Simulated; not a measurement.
# Fermi surface of SrSi in space group Cmcm

```
Sr Si
1.0
     2.41500   -5.66500    0.00000
     2.41500    5.66500    0.00000
     0.00000    0.00000    4.04000
Sr Si
2 2
Direct
  0.64000 0.36000 0.75000
  0.36000 0.64000 0.25000
  0.93400 0.06600 0.75000
  0.06600 0.93400 0.25000
```

These are results of DFT LDA, scalar-relativistic, plane waves, PAW; levels and slopes on a dense k mesh at the converged density, not measurements. No spin polarisation. k mesh for the levels: 18×18×20. Unrelaxed database geometry (residual pressure −3 GPa).

Part 1: The sheets

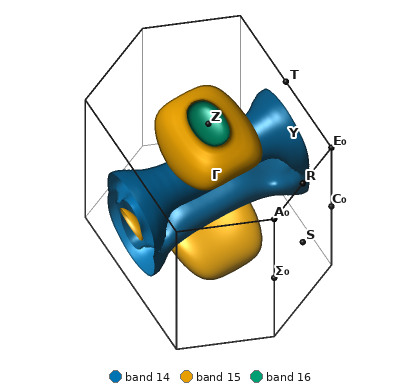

Computed Fermi surface of this crystal. Each colour is one band. The brighter face of a sheet looks towards empty states.

What does each sheet look like, and where are the electron and hole pockets?

Answer. Three bands cross the Fermi level.

Band 14: one open hole tube parallel to Γ–Y.
Band 15: one electron pocket centred at Z (6.8 % of the zone) and one electron pocket centred at Y, no more than about three mesh steps wide (0.07 % of the zone).
Band 16: one electron pocket centred at Z, no more than about three mesh steps wide (0.11 % of the zone).
A pocket cut by a face of the zone is counted once with the part on the opposite face.
The shape of the surface of band 16 changes its kind within 0.03 eV of this level, so small parts may appear, vanish, join or separate.

How large are the density of states and the plasma frequency?

Answer. The density of states at the Fermi level is 1.5 states/eV per primitive cell. The intraband plasma frequencies along the cartesian axes x, y and z of the cell as given are 2.2, 1.6 and 2.9 eV.

Part 2: Speeds

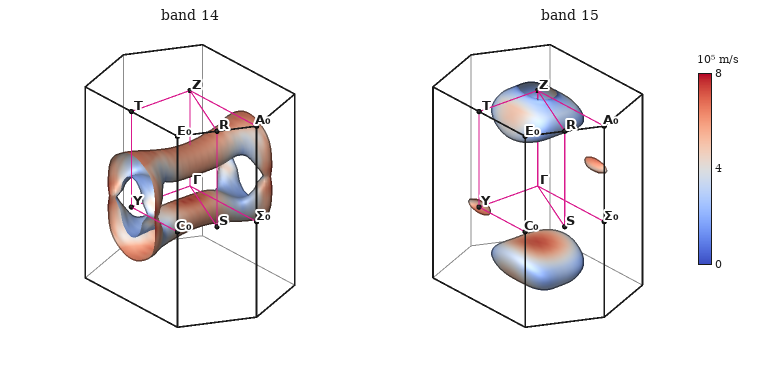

Fermi surface of this crystal (the two sheets of greatest area among three bands), coloured by the Fermi speed.

Give the range and mean of the Fermi speed for each band.

Answer. Band 14: 2.3 to 6.5 × 10⁵ m/s over most of the sheet, 4.3 × 10⁵ m/s on average over states. Band 15: 2.1 to 6.4 × 10⁵ m/s over most of the sheet, 3.5 × 10⁵ m/s on average over states.

Part 3: Weight on the atoms

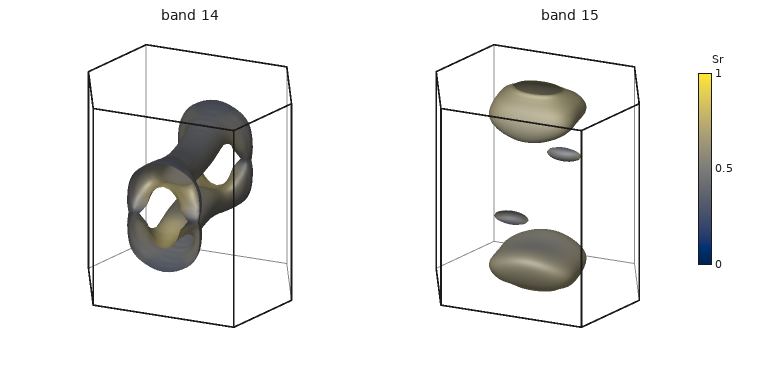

Fermi surface of this crystal (the two sheets of greatest area among three bands), coloured by the weight of the states on Sr (Voronoi cells).

How much Sr character do the sheets have, and what else?

Answer. Band 14: Sr (55 %) and Si (45 %). Band 15: Sr (60 %) and Si (40 %).

Part 4: Cuts and bands

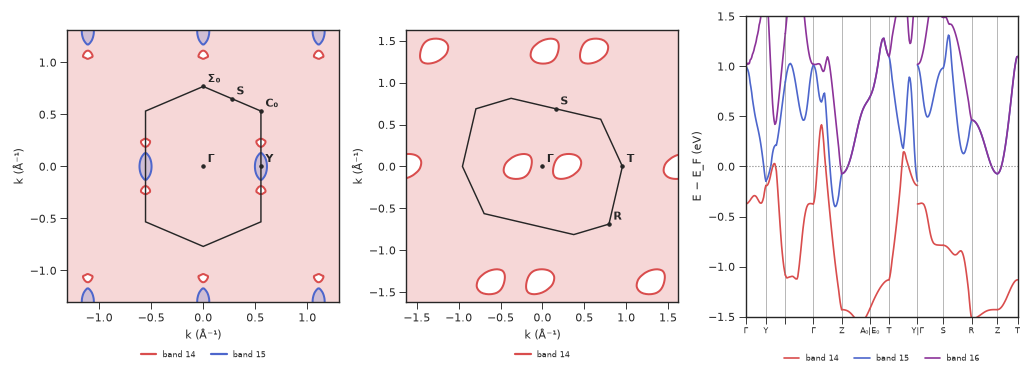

This crystal: cuts through the Fermi surface in the plane through Γ, Y and S and the plane through Γ, T and S, filled states shaded, and the bands that cross the Fermi level.

Give each band's level at the labelled points, in eV from the Fermi level.

Answer.
```tsv
band	Γ	Y	T	Z	S	R
band 14	−0.38	−0.19	−1.13	−1.43	−0.79	below
band 15	+1.01	−0.15	+1.10	−0.07	+0.98	+0.46
band 16	+1.02	above	+1.10	−0.07	+1.49	+0.46
```

Negative values are filled states; "above" and "below" lie outside the plotted window.

Spin-orbit coupling is left out; with Sr it can split, shift or remove sheets. Necks and pockets thinner than about two mesh steps aren't resolved, so separate pockets may in truth be joined.

The run (self-consistency and the dense mesh) took 120 s on 1 thread of Intel(R) Xeon(R) Platinum 8259CL CPU @ 2.50GHz (Skylake/Cascade Lake), on a shared host, peak memory 1.3 GiB.
